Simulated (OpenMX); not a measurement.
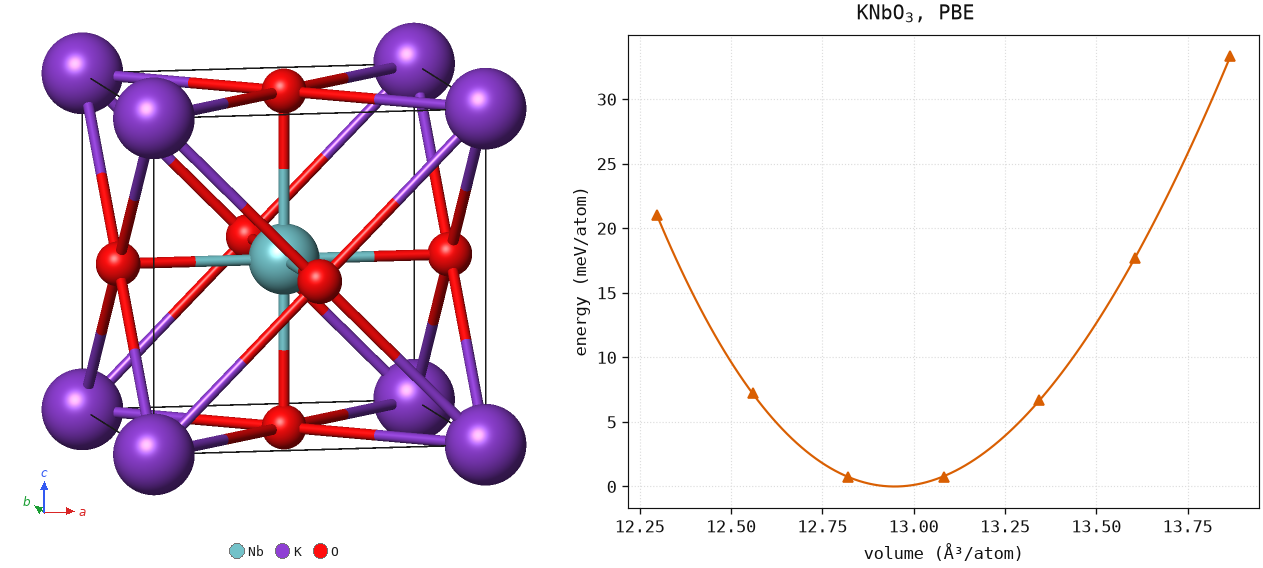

How it was computed, with OpenMX 3.8.5: DFT in numerical atomic orbitals with pseudopotentials, no spin polarisation; energies at scaled volumes of the given cell, shape and fractions fixed, counted from the fit's minimum, third-order Birch-Murnaghan fit. Level: PBE.

```json
{"setting": "k mesh", "value": "7×7×7"}
{"setting": "occupations", "value": "Fermi–Dirac"}
{"setting": "smearing width", "value": "0.05 eV"}
{"setting": "potentials", "value": "OpenMX 2013 PBE set"}
{"setting": "program settings", "value": "basis precise, basis files Nb Nb7.0-s3p2d2f1, basis files K K10.0-s3p2d2, basis files O O6.0-s3p2d2, grid cutoff 5442.28 eV"}
```

Starting cell:
```cif
data_structure
_symmetry_space_group_name_H-M 'P 1'
_symmetry_Int_Tables_number 1
_cell_length_a 4.0292
_cell_length_b 4.0292
_cell_length_c 4.0292
_cell_angle_alpha 90.000
_cell_angle_beta 90.000
_cell_angle_gamma 90.000
_cell_volume 65.41
loop_
_atom_site_label
_atom_site_type_symbol
_atom_site_fract_x
_atom_site_fract_y
_atom_site_fract_z
_atom_site_occupancy
Nb1 Nb 0.50000 0.50000 0.50000 1
K1 K 0.00000 0.00000 0.00000 1
O1 O 0.50000 0.50000 0.00000 1
O2 O 0.50000 0.00000 0.50000 1
O3 O 0.00000 0.50000 0.50000 1
```

**Figure.** Energy against volume for KNbO₃, space group Pm-3m (No. 221). The conventional cell is drawn beside the plot.

A third-order Birch–Murnaghan fit gives V0 = 12.95 Å³/atom, B0 = 186 GPa and B′ = 4.7. The energy is 21.00 meV/atom at volume 12.30 Å³/atom and 33.31 meV/atom at 13.87 Å³/atom; the lowest computed point is at volume 12.82 Å³/atom (0.73 meV/atom).

Cost: 7 of the runs behind this (PBE single point; inputs of 5 atoms) needed 6.8 to 8.7 min of wall time each (median 8 min), on one thread of Arm Neoverse V1. Launch command: `openmx KNbO3.dat -nt 1 > KNbO3.std`. The hosts were shared with other jobs, which can slow a run.
